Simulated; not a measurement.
# Calculations on MgTe

Part 1: Relaxation

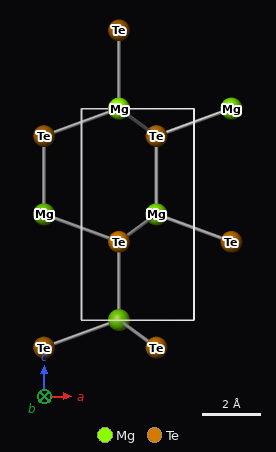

This is the input geometry for a relaxation of a crystal of MgTe (set up in P6_3mc). Style: ball-and-stick. Shown: the cell of the calculation, along the b axis.

Level of theory: DFT PBEsol, scalar-relativistic, plane waves, PAW.

The input:
```yaml
crystal:
  lattice:
    - [4.5400020208, 0.0, 0.0]
    - [-2.2700010104, 3.9317570832, 0.0]
    - [0.0, 0.0, 7.395]
  atoms:
    - { symbol: Mg, position: [0.3333333333, 0.6666666667, 0.0] }
    - { symbol: Mg, position: [0.6666666667, 0.3333333333, 0.5] }
    - { symbol: Te, position: [0.3333333333, 0.6666666667, 0.37] }
    - { symbol: Te, position: [0.6666666667, 0.3333333333, 0.87] }
basis:
  ecutwfc: 420
kpoints:
  mp_grid: { grid: [9, 9, 4] }
hamiltonian:
  xc: pbesol
scf:
  occupations: { method: gaussian, width: 0.02 }
output:
  forces: true
  stress: true
  eigenvalues: true
  write_density: true
  write_potential: true
  elf: true
  volumetric_format: npy
relax:
  adjacent_minimum: "off"
  f_tol: 0.005
  max_steps: 80
  cell: { stress_tol: 0.05 }
```

Command:
```bash
dft run input.yaml --threads 1 --pin off --max-ram 3072MiB --backend cpu --events-out ev --progress --plain --runs-dir out
```

Predict the outcome.

The energy falls by 2.9 meV per atom in 3 accepted moves (4 points after the start). Largest force component: 0.21 eV/Å at the start, 0.00011 eV/Å at the end. The pressure goes from 0.45 to 0.00 GPa. At 1 point the geometry stayed and the basis and grid were re-selected for the new cell (energy shift of less than 0.05 meV per atom at most each time). The largest moves relative to the cell, 0.025 Å, are those of Mg1, Mg2, Te3 and Te4. Mg1 goes along −c. Largest moves by element: Mg 0.025 Å, Te 0.025 Å. The volume changes by +1.1 %, with a = b 4.540 → 4.561 Å (+0.5 %), c 7.395 → 7.412 Å (+0.2 %). Some distances before and after: Mg1–Te3 2.736 → 2.793 Å, Mg1–Te4 2.792 → 2.787 Å. The space group stays P6_3mc (No. 186).

Part 2: Relaxation

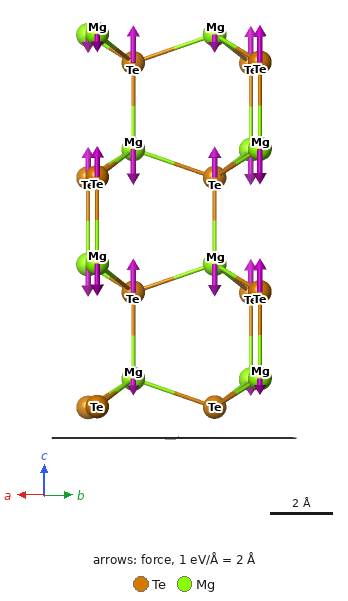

Starting geometry of a slab of composition MgTe (cut from the P6_3mc phase) with the computed forces as purple arrows. A ball-and-stick model of the cell of the calculation, outlined in the plane, without the vacuum, seen from a free direction.

Case: (0 0 1) slab, atoms relaxed. The slab is the (0 0 1) face of MgTe.

Computed with DFT PBEsol, scalar-relativistic, plane waves, PAW. (plane-wave cutoff 420 eV; k-point mesh 6 × 6 × 1; occupations gaussian; smearing width 0.05 eV; no spin polarisation; dipole correction; atoms relaxed in a fixed cell; force threshold 0.02 eV/Å; at most 60 steps)

**Is this structure relaxed? If not, where do the atoms go?**

It isn't relaxed: the largest force vector, on a Te atom, is 0.61 eV/Å. The final displacements follow the starting forces only in part (cosine between the two patterns 0.51). A Mg atom moves most relative to the structure's centre: 1.45 Å along the normal (−c). By element the largest moves are Mg 1.45 Å, Te 0.63 Å. The cell doesn't change. Among the contacts that change: Mg–Te 4.620 → 2.888 Å, Mg–Te 2.793 → 4.195 Å, Mg–Te 2.793 → 2.896 Å, Mg–Te 2.787 → 2.764 Å. New near contacts form: Mg–Te (4.62 → 2.89 Å), Mg–Te (4.62 → 2.90 Å). Near contacts open: Mg–Te (2.79 → 4.20 Å). Bond angles that change, for instance: Mg–Te–Mg 109.1° → 72.1°. Over 13 geometry steps the energy falls by 1.553 eV per cell of the calculation. Largest force component: 0.61 eV/Å at the start, 0.012 eV/Å at the end.

Part 3: A change

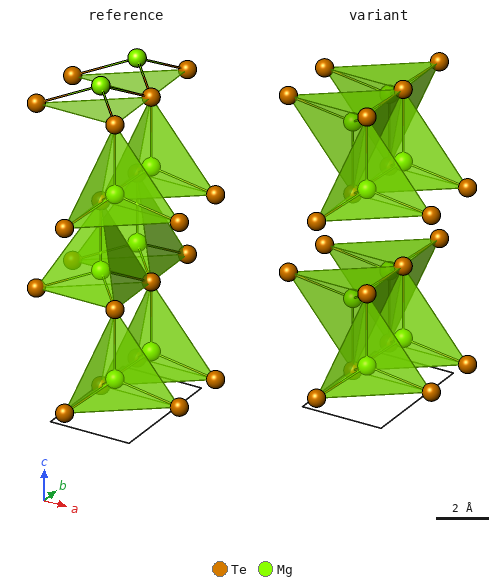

Left: a (0 0 1) slab of MgTe as cut from the relaxed bulk. Right: the same structure after one change, at the same scale. The picture is a polyhedral view of the 1 × 2 repeat of the cell, outlined in the plane, without the vacuum, seen slightly off an axis.

These are results of DFT PBEsol, scalar-relativistic, plane waves, PAW, not measurements. (plane-wave cutoff 420 eV; occupations gaussian; no spin polarisation) The k-mesh is chosen for each cell (9×9×4, 6×6×1). Smearing widths differ between the runs.

The atoms of the slab are relaxed at the bulk's in-plane cell.

Question: How do the computed properties respond?

Answer: The surface energy (mean of the two faces) falls from 0.92 to 0.23 J/m². The top spacing, between the Mg and Te planes, goes from 0.91 to -0.85 Å (−192.8 %), the bottom one (Te to Mg) from 0.91 to 0.85 Å (−7.1 %). The cell stays as it was. The atom that moves furthest relative to the structure's centre is a Mg atom (1.45 Å along the normal (−c)). Largest moves by element: Mg 1.45 Å, Te 0.63 Å. Among the bonded contacts that change: Mg–Te 4.620 → 2.888 to 2.897 Å, Mg–Te 2.788 → 2.764 to 4.195 Å. New contacts form: Mg–Te (4.62 → 2.89 Å), Mg–Te (4.62 → 2.90 Å). Contacts break: Mg–Te (2.79 → 4.20 Å).

Wall-clock times, where recorded: PBEsol single point (2 runs, 4 to 8 atoms), 21 to 36 s each; PBEsol cell relaxation (4 atoms), 72 s; PBEsol relaxation (8 atoms), 5.4 min. They ran on one thread (processor not recorded). Each time covers all that its run computed. The program was a development build.
